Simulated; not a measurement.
PtSeS: band-structure calculation

- system: PtSeS (P3m1, 3 atoms in the cell)
- method: DFT PBE, spin-orbit coupling, plane waves, PAW

The structure derives from a Materials Project entry. It belongs to a series of runs on one base structure; here: spin-orbit coupling: bands, spin texture, Fermi surface. Figures and captions count atoms from 1; the log counts them from 0 in places.

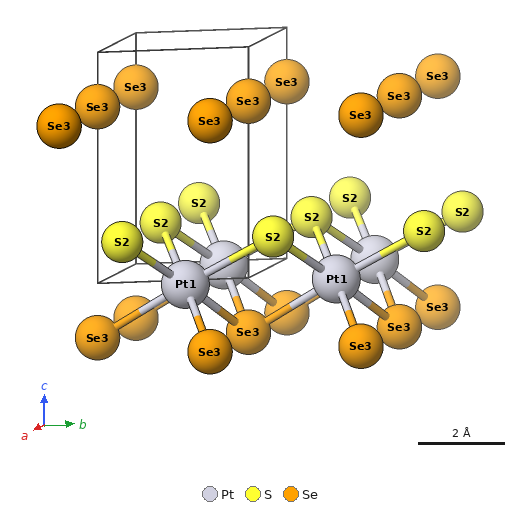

Figure 1. The structure as given in the input (ball-and-stick view of the cell of the calculation, repeated 2 × 2 × 1, seen slightly off an axis; bonded neighbours outside the cell are drawn too; atoms are numbered from 1 in the order of the input).

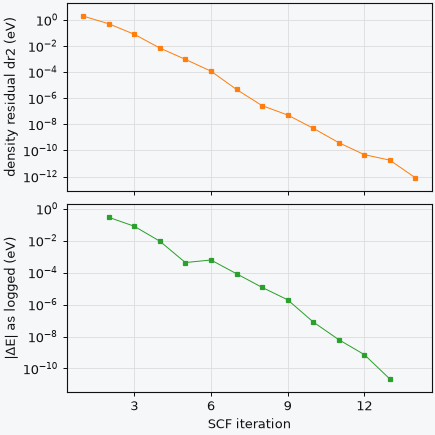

Figure 2. Convergence of the self-consistent field: density residual dr2 and size of the energy change against the SCF iteration. The residual falls at every step.

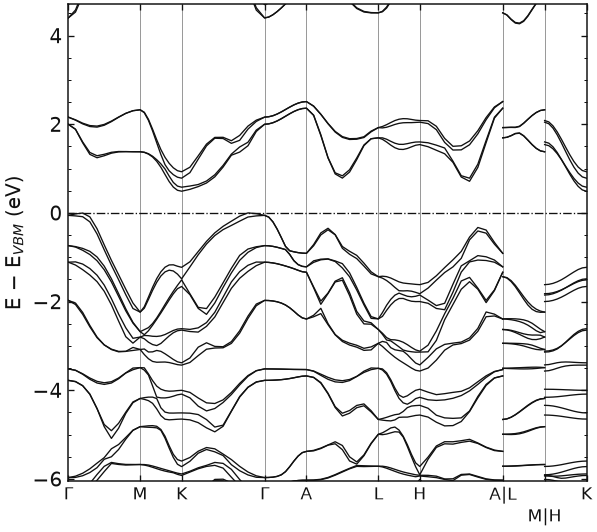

Figure 3. Band structure along Γ–M–K–Γ–A–L–H–A|L–M|H–K, with energies from the valence-band top. There is a gap of 0.49 eV on this path, indirect, from between K and Γ to K.

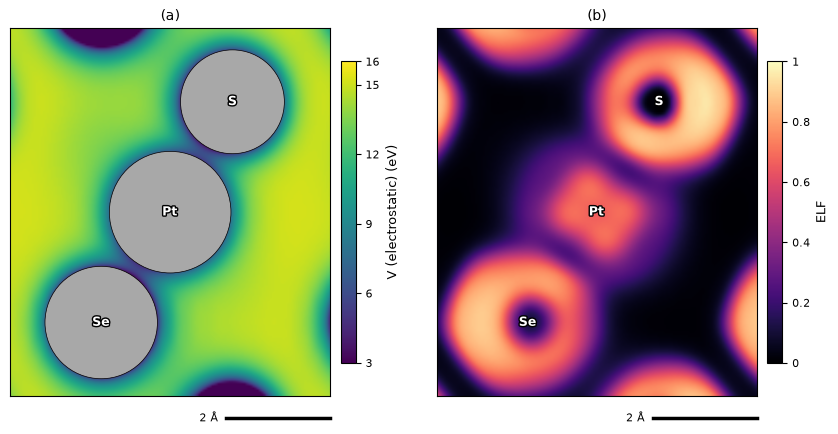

Figure 4. (a) electrostatic potential energy of an electron; (b) electron localisation function on the (110) plane of the conventional cell. Grey discs, where drawn, cover atomic cores. Pt–S (2.43 Å): the ELF is about 0.45 at the midpoint. Pt–Se (2.50 Å): the ELF is about 0.50 at the midpoint. The strong features right at Pt lie inside the PAW spheres (semicore, d or f shells) and say nothing about bonding. Outside the cores the potential energy rises away from the atoms and is highest about 2.4 Å from the nearest atoms; outside the discs it spans about 12 eV, and its zero is arbitrary. In a PAW calculation such maps are meaningful between the atoms, not at the nuclei.

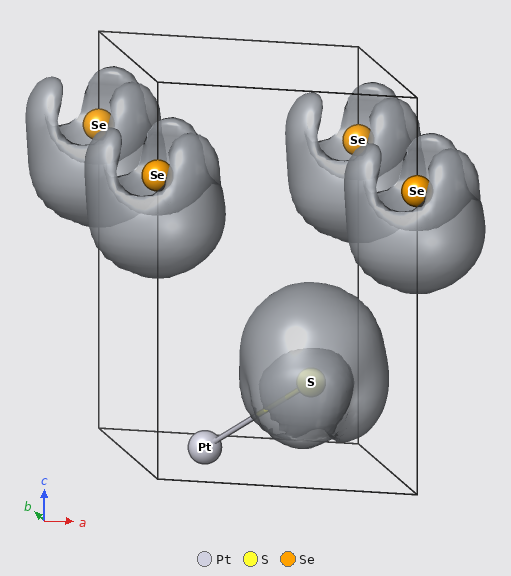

Figure 5. Isosurface of the ELF at 0.75 (grey), seen slightly off an axis. Only the valence region is drawn (cores and ρ < 0.01 e/Å³ removed). Sticks mark near contacts. The outline is the cell set on symmetry axes. Profiles from the grid: Pt–S (2.43 Å): the ELF is about 0.45 at the midpoint. Pt–Se (2.50 Å): the ELF is about 0.50 at the midpoint.

The input that produced these results follows, with the program's output.

## Input
```yaml
crystal:
  lattice:
    - [3.6729396947, 0.0, 0.0]
    - [-1.8364698473, 3.1808590822, 0.0]
    - [0.0, 0.0, 5.4546122552]
  atoms:
    - { symbol: Pt, position: [0.3333333333, 0.6666666667, 0.0078486145] }
    - { symbol: S, position: [0.6666666667, 0.3333333333, 0.2272262557] }
    - { symbol: Se, position: [0.0, 0.0, 0.7649251298] }
basis:
  ecutwfc: 420
  ecutrho_ratio: 4
kpoints:
  mp_grid: { grid: [8, 8, 6] }
  band_path:
    path:
      - [[0.0, 0.0, 0.0], [0.5, 0.0, 0.0], [0.33333333, 0.33333333, 0.0], [0.0, 0.0, 0.0], [0.0, 0.0, 0.5], [0.5, 0.0, 0.5], [0.33333333, 0.33333333, 0.5], [0.0, 0.0, 0.5]]
      - [[0.5, 0.0, 0.5], [0.5, 0.0, 0.0]]
      - [[0.33333333, 0.33333333, 0.5], [0.33333333, 0.33333333, 0.0]]
    npoints: 10
hamiltonian:
  xc: pbe
scf:
  occupations: { method: gaussian, width: 0.05 }
output:
  forces: true
  stress: true
  eigenvalues: true
  populations: true
  eigenstates:
    nscf_kmesh: { grid: [14, 14, 8] }
    de_dk: true
    e_range: [-2.5, 2.999524409655]
  write_density: true
  write_potential: true
  elf: true
  volumetric_format: npy
magnetization:
  noncollinear: true
  spin_orbit: true
```

Launch command:
```bash
dft run input.yaml --threads 4 --pin off --max-ram 9216MiB --backend cpu --events-out ev --progress --plain --runs-dir out
```

## Log
```
Engine: dft, x86_64-unknown-linux-gnu
Pseudopotentials: kind: paw_fr
Pseudopotential: Pt, paw_fr, valence charge 18, recommended cutoff 420 eV (normal), Pt.paw#standard-fr
Pseudopotential: S, paw_fr, valence charge 6, recommended cutoff 420 eV (normal), S.paw#standard-fr
Pseudopotential: Se, paw_fr, valence charge 16, recommended cutoff 420 eV (normal), Se.paw#standard-fr
Functional definition: PBE
  parameter kappa = 0.804
  parameter beta = 0.06672455060314922
  exchange = pbe_x(kappa = kappa, mu = beta*pi^2/3)
  correlation = pbe_c(beta = beta)
non-collinear run that drives no moment, with spin-orbit: no starting moment large enough to seed its density (crystal.atoms[].spin), no starting occupations that ask for one, no magnetisation constraint and no magnetic field, so the semilocal B_xc is pinned to zero
Crystal: 3 atoms, lattice volume = 63.727 Å³
Basis set: ecut = 420 eV, 1219 PW (Γ), exchange–correlation on 50×50×80 points (8 copies of the dense FFT grid, shifted against one another)
Bands: 48, of which v1, the nominal top of the filled ones, is band 40 counted from 1 (39 counted from 0)
Symmetry: 6 space group operations + 6 with time reversal
Magnetic group: BNS 156.50 (UNI 1280), of the structure as read, at distance tolerance 4.0e-5 Å
k-points: 50 of 384 (time reversal used)
Projection manifold: j_resolved (fully-relativistic pseudo-atomic orbitals)
Non-local potential: Pt, projectors of the file, l = 0: 3, l = 1: 4, l = 2: 4, l = 3: 2
Non-local potential: S, projectors of the file, l = 0: 2, l = 1: 4, l = 2: 4
Non-local potential: Se, projectors of the file, l = 0: 2, l = 1: 4, l = 2: 6, l = 3: 2
PAW form: soft (Blöchl's): semilocal exchange-correlation on the pseudo side does not see the compensation charge
PAW one-centre angular grid: Pt, 590 points (default); XC on 64 Gauss nodes
PAW one-centre angular grid: S, 110 points (default); XC on 64 Gauss nodes
PAW one-centre angular grid: Se, 590 points (default); XC on 96 Gauss nodes
Initial density: superposition of atomic densities (chi_scale 0.1, normalization cell, long waves kept (reshape's long-wave potential 0.02 eV rms))
Initial wavefunctions: pseudopotential atomic-orbital guess
Functional: x = pbe(κ = 0.804, μ = 0.2195149727645171), c = pbe(β = 0.06672455060314922)
SCF iter   1: F=—  HF=-18930.428712 eV  |F-HF|=—  |Δ(HF+E_count)|=         —  Δρ=6.36e-2  dr2=1.97e0  dr2_m=0.00e0 (ungated)  ethr=3.10e-3  |M|=0.00e0 ∫|m|=0.00e0 μB  |m|>n=0.0e0 m-floor=0.0e0 τ_xc=0.0e0  β_m=0.30  ⟨swp⟩=8.2  Hψ=11162  notcnv=0
preconditioner: auto → Resta (q_TF=auto, 2.525 Å⁻¹)  ε∞=6.6  [insulator: Δε(μ)=0.932 eV  Ē_g=9.202 eV  σ=0.050 eV  W_gap=1.00  n_scr=22 (ndim 8)  ℏωp=21.8 eV  f_vac=0.034  D(μ)=0.00/eV (n_scr^D=0)  ε∞_Penn≈6.6]
spin=Noncollinear: Resta preconditioning applied to the charge; magnetization (m_x, m_y, m_z) channels mix plain (no charge-response kernel on spin).
SCF iter   2: F=—  HF=-18930.139156 eV  |F-HF|=—  |Δ(HF+E_count)|=   2.90e-1  Δρ=3.83e-2  dr2=5.09e-1  dr2_m=0.00e0 (ungated)  ethr=3.10e-3  |M|=0.00e0 ∫|m|=0.00e0 μB  |m|>n=0.0e0 m-floor=0.0e0 τ_xc=0.0e0  β_m=0.44  ⟨swp⟩=2.0  Hψ=3000  notcnv=0  defer=198
SCF iter   3: F=—  HF=-18930.059637 eV  |F-HF|=—  |Δ(HF+E_count)|=   7.95e-2  Δρ=1.59e-2  dr2=7.95e-2  dr2_m=0.00e0 (ungated)  ethr=1.27e-3  |M|=0.00e0 ∫|m|=0.00e0 μB  |m|>n=0.0e0 m-floor=0.0e0 τ_xc=0.0e0  β_m=0.66  ⟨swp⟩=2.7  Hψ=3135  notcnv=0  defer=200
SCF iter   4: F=—  HF=-18930.050390 eV  |F-HF|=—  |Δ(HF+E_count)|=   9.25e-3  Δρ=2.33e-3  dr2=7.04e-3  dr2_m=0.00e0 (ungated)  ethr=1.99e-4  |M|=0.00e0 ∫|m|=0.00e0 μB  |m|>n=0.0e0 m-floor=0.0e0 τ_xc=0.0e0  β_m=0.64  ⟨swp⟩=2.8  Hψ=3813  notcnv=0  defer=200
SCF iter   5: F=—  HF=-18930.049964 eV  |F-HF|=—  |Δ(HF+E_count)|=   4.25e-4  Δρ=1.12e-3  dr2=9.51e-4  dr2_m=0.00e0 (ungated)  ethr=1.76e-5  |M|=0.00e0 ∫|m|=0.00e0 μB  |m|>n=0.0e0 m-floor=0.0e0 τ_xc=0.0e0  β_m=0.82  ⟨swp⟩=2.0  Hψ=3779  notcnv=0  defer=200
SCF iter   6: F=—  HF=-18930.050580 eV  |F-HF|=—  |Δ(HF+E_count)|=   6.16e-4  Δρ=3.97e-4  dr2=1.19e-4  dr2_m=0.00e0 (ungated)  ethr=2.38e-6  |M|=0.00e0 ∫|m|=0.00e0 μB  |m|>n=0.0e0 m-floor=0.0e0 τ_xc=0.0e0  β_m=0.83  ⟨swp⟩=2.0  Hψ=3300  notcnv=0  defer=200
SCF iter   7: F=—  HF=-18930.050665 eV  |F-HF|=—  |Δ(HF+E_count)|=   8.50e-5  Δρ=9.39e-5  dr2=4.72e-6  dr2_m=0.00e0 (ungated)  ethr=2.97e-7  |M|=0.00e0 ∫|m|=0.00e0 μB  |m|>n=0.0e0 m-floor=0.0e0 τ_xc=0.0e0  β_m=0.92  ⟨swp⟩=2.0  Hψ=3798  notcnv=0  defer=200
SCF iter   8: F=—  HF=-18930.050677 eV  |F-HF|=—  |Δ(HF+E_count)|=   1.19e-5  Δρ=1.95e-5  dr2=2.72e-7  dr2_m=0.00e0 (ungated)  ethr=1.18e-8  |M|=0.00e0 ∫|m|=0.00e0 μB  |m|>n=0.0e0 m-floor=0.0e0 τ_xc=0.0e0  β_m=0.96  ⟨swp⟩=2.0  Hψ=3300  notcnv=0  defer=200
SCF iter   9: F=—  HF=-18930.050679 eV  |F-HF|=—  |Δ(HF+E_count)|=   1.99e-6  Δρ=7.15e-6  dr2=5.20e-8  dr2_m=0.00e0 (ungated)  ethr=6.80e-10  |M|=0.00e0 ∫|m|=0.00e0 μB  |m|>n=0.0e0 m-floor=0.0e0 τ_xc=0.0e0  β_m=0.97  ⟨swp⟩=2.0  Hψ=3998  notcnv=0  defer=200
SCF iter  10: F=—  HF=-18930.050679 eV  |F-HF|=—  |Δ(HF+E_count)|=   8.14e-8  Δρ=2.30e-6  dr2=5.02e-9  dr2_m=0.00e0 (ungated)  ethr=1.30e-10  |M|=0.00e0 ∫|m|=0.00e0 μB  |m|>n=0.0e0 m-floor=0.0e0 τ_xc=0.0e0  β_m=0.99  ⟨swp⟩=2.0  Hψ=3800  notcnv=0  defer=200
SCF iter  11: F=—  HF=-18930.050679 eV  |F-HF|=—  |Δ(HF+E_count)|=   6.37e-9  Δρ=7.30e-7  dr2=3.97e-10  dr2_m=0.00e0 (ungated)  ethr=1.26e-11  |M|=0.00e0 ∫|m|=0.00e0 μB  |m|>n=0.0e0 m-floor=0.0e0 τ_xc=0.0e0  β_m=0.99  ⟨swp⟩=2.0  Hψ=3800  notcnv=0  defer=200
SCF iter  12: F=—  HF=-18930.050679 eV  |F-HF|=—  |Δ(HF+E_count)|=  7.39e-10  Δρ=2.23e-7  dr2=4.77e-11  dr2_m=0.00e0 (ungated)  ethr=1.00e-12  |M|=0.00e0 ∫|m|=0.00e0 μB  |m|>n=0.0e0 m-floor=0.0e0 τ_xc=0.0e0  β_m=1.00  ⟨swp⟩=2.0  Hψ=3300  notcnv=0  defer=200
SCF iter  13: F=—  HF=-18930.050679 eV  |F-HF|=—  |Δ(HF+E_count)|=  2.18e-11  Δρ=1.30e-7  dr2=1.81e-11  dr2_m=0.00e0 (ungated)  ethr=1.00e-12  |M|=0.00e0 ∫|m|=0.00e0 μB  |m|>n=0.0e0 m-floor=0.0e0 τ_xc=0.0e0  β_m=0.89  ⟨swp⟩=11.0  Hψ=11619  notcnv=0
SCF iter  14: F=-18930.050679 eV  HF=-18930.050679 eV  |F-HF|=0.00e0  |Δ(HF+E_count)|=    0.00e0  Δρ=3.08e-8  dr2=7.96e-13  dr2_m=0.00e0 (ungated)  ethr=1.00e-12  |M|=0.00e0 ∫|m|=0.00e0 μB  |m|>n=0.0e0 m-floor=0.0e0 τ_xc=0.0e0  ⟨swp⟩=5.0  Hψ=9145  notcnv=0
SCF 1 converged in 14 iterations: F = -18930.050679 eV  dr2 = 7.96e-13
  greatest PAW one-centre occupation: 1.000 electrons in one spin orbital (limit 2), on the Pt atom at site 0 (counted from 0), in its partial waves of l = 0
NSCF: frozen V_eff on 93 k-points
NSCF: frozen V_eff on 168 k-points
SCF converged after 14 iterations
Magnetization: |M| = 0.0000 μB,  M = (+0.0000, +0.0000, +0.0000) μB
Absolute magnetization: 0.0000 μB (∫|m|)
  site 0: m = (+0.0000, +0.0000, +0.0000) μB, |m| = 0.0000 μB  (R = 1.00 Å)
  site 1: m = (+0.0000, +0.0000, +0.0000) μB, |m| = 0.0000 μB  (R = 1.00 Å)
  site 2: m = (+0.0000, +0.0000, +0.0000) μB, |m| = 0.0000 μB  (R = 1.03 Å)
Free energy (F): -18930.050679 eV
Harris-Foulkes:  -18930.050679 eV  (|F-HF|=0.00e0)
Internal energy: -18930.050679 eV  (E = F + TS)
E sigma→0 (E₀):  -18930.050679 eV
Fermi energy:    10.629365 eV
--- Per-component energies (eV) ---
  E_band       = -711.416110
  E_kinetic    = 860.494822
  E_local      = -5654.538646  (includes V_loc(G=0)·N_el)
  E_nonlocal   = -379.326596
  E_hartree    = 2510.199535
  E_xc         = -462.716309
  E_vxc        = -488.019841  (∫ρ·V_xc dr)
  E_paw        = -11992.455888  (= ΣΔE_a)
  E_vpaw       = -70.424471  (= ΣTr[D̂ρ^β])
  E_aug_tail   = -0.000417  (compensation charges beyond the density's cutoff)
  E_ewald      = -3811.707181
  E_smearing   = -0.000000  (= −TS)
  E_closure    = 0.000000  (closes the sum)
  Σ components = -18930.050679   (vs F -18930.050679, Δ=0.00e0)
--- Forces (eV/Å), atoms counted from 1 ---
  atom   1  Pt     0.00000000    -0.00000000     0.03109362
  atom   2  S     -0.00000000    -0.00000000     0.00595772
  atom   3  Se    -0.00000000     0.00000000    -0.03705146
  max |Σ_I F_I| component: 1.34e-7 eV/Å
--- Stress (GPa, compression-positive) ---
        0.659278       0.000000       0.000000
        0.000000       0.659278      -0.000000
        0.000000      -0.000000       0.925684
  P = ⅓ Tr σ = 0.7481 GPa (7.481 kbar)
--- Band table (eV; the first three rows and the last of 50) ---
  k-point 0: bands = ["-88.6964", "-88.6964", "-54.0303", "-54.0303", "-39.0862", "-39.0862", "-39.0226", "-39.0226", "-38.2681", "-38.2681", "-38.2372", "-38.2372", "-37.3858", "-37.3858", "-37.3559", "-37.3559", "-37.3432", "-37.3432", "-4.5058", "-4.5058", "-2.1094", "-2.1094", "3.9486", "3.9486", "4.0361", "4.0361", "4.4226", "4.4226", "6.6154", "6.6154", "6.8739", "6.8739", "8.4194", "8.4194", "9.2809", "9.2809", "9.6557", "9.6557", "10.3371", "10.3371", "12.3928", "12.3928", "12.5537", "12.5537", "14.7918", "14.7918", "15.0942", "15.0942"]
  k-point 1: bands = ["-88.6964", "-88.6964", "-54.0303", "-54.0303", "-39.0862", "-39.0862", "-39.0226", "-39.0226", "-38.2681", "-38.2681", "-38.2372", "-38.2372", "-37.3858", "-37.3858", "-37.3559", "-37.3559", "-37.3432", "-37.3432", "-4.4540", "-4.4540", "-2.2301", "-2.2301", "4.0398", "4.0399", "4.1369", "4.1369", "4.4587", "4.4587", "6.6262", "6.6262", "6.8702", "6.8704", "8.3797", "8.3797", "9.2386", "9.2386", "9.6089", "9.6102", "9.9667", "9.9667", "12.4822", "12.4844", "12.6383", "12.6383", "14.9606", "14.9606", "15.4704", "15.4704"]
  k-point 2: bands = ["-88.6964", "-88.6964", "-54.0303", "-54.0303", "-39.0862", "-39.0862", "-39.0226", "-39.0226", "-38.2681", "-38.2681", "-38.2372", "-38.2372", "-37.3858", "-37.3858", "-37.3559", "-37.3559", "-37.3432", "-37.3432", "-4.3355", "-4.3355", "-2.4774", "-2.4774", "4.0474", "4.0476", "4.3389", "4.3389", "4.7525", "4.7525", "6.6678", "6.6678", "6.8632", "6.8634", "8.2029", "8.2029", "9.1455", "9.1455", "9.3570", "9.3570", "9.5222", "9.5234", "12.6633", "12.6654", "12.8135", "12.8135", "15.2629", "15.2629", "16.2591", "16.2591"]
  k-point 49: bands = ["-88.6961", "-88.6961", "-54.0323", "-54.0323", "-39.0999", "-39.0936", "-39.0284", "-39.0250", "-38.2728", "-38.2677", "-38.2382", "-38.2349", "-37.3855", "-37.3846", "-37.3583", "-37.3568", "-37.3425", "-37.3414", "-2.8332", "-2.7798", "-2.5057", "-2.4477", "3.9745", "4.0030", "4.4684", "4.5159", "5.0077", "5.0558", "5.7946", "6.0272", "6.0931", "6.2989", "6.9229", "7.1480", "7.2682", "7.3902", "8.4114", "8.5044", "8.6342", "8.7960", "11.8635", "11.9659", "12.4293", "12.5099", "16.3238", "16.3759", "17.2814", "17.3737"]
--- Löwdin populations: 3 sites ---
  site symbol       q [e]
     0     Pt     17.3644
     1      S      6.2975
     2     Se     16.1161
  spilling = 0.005549 (of n_electrons = 40.000000)
--- Fermi surface from the table of eigenstates not read: on its mesh, or on one of the eight of every second point, the electrons fill whole bands (an insulator's do; a metal wants a denser output.eigenstates.nscf_kmesh) ---
```

## File populations.tsv
```
# site	symbol	l	j	q
# orbitals = lowdin
# n_electrons = 40.000000
# spilling = 0.005549
0	Pt	0_5S	0.5	1.983447
0	Pt	0_6S	0.5	0.768018
0	Pt	1_5P	0.5	1.999527
0	Pt	1_5P	1.5	3.998713
0	Pt	2_5D	1.5	3.640947
0	Pt	2_5D	2.5	4.973771
1	S	0_3S	0.5	1.861908
1	S	1_3P	0.5	1.450004
1	S	1_3P	1.5	2.985566
2	Se	0_4S	0.5	1.889768
2	Se	1_4P	0.5	1.417783
2	Se	1_4P	1.5	2.808753
2	Se	2_3D	1.5	3.999925
2	Se	2_3D	2.5	5.999921
```

## Summary

| quantity | value |
| --- | --- |
| outcome | converged |
| space group (tolerance 0.01 Å) | P3m1 (156) |
| electrons treated | 40 |
| free energy | −18930.0507 eV |
| Fermi energy | 10.629 eV |
| gap on the k-point mesh | 0.52 eV |
| gap on the band path | 0.49 eV |
| net moment of the cell | 0.00 μB |
| integrated absolute moment | 0.00 μB |
| pressure | 0.75 GPa |
| largest force (length of the vector) | 0.037 eV/Å |
| hardware | 4 threads of AMD EPYC (Zen 5), 32 GiB of memory available, shared host |
| wall time | 14 s (CPU time 54 s) |
| peak memory | 1 GiB |
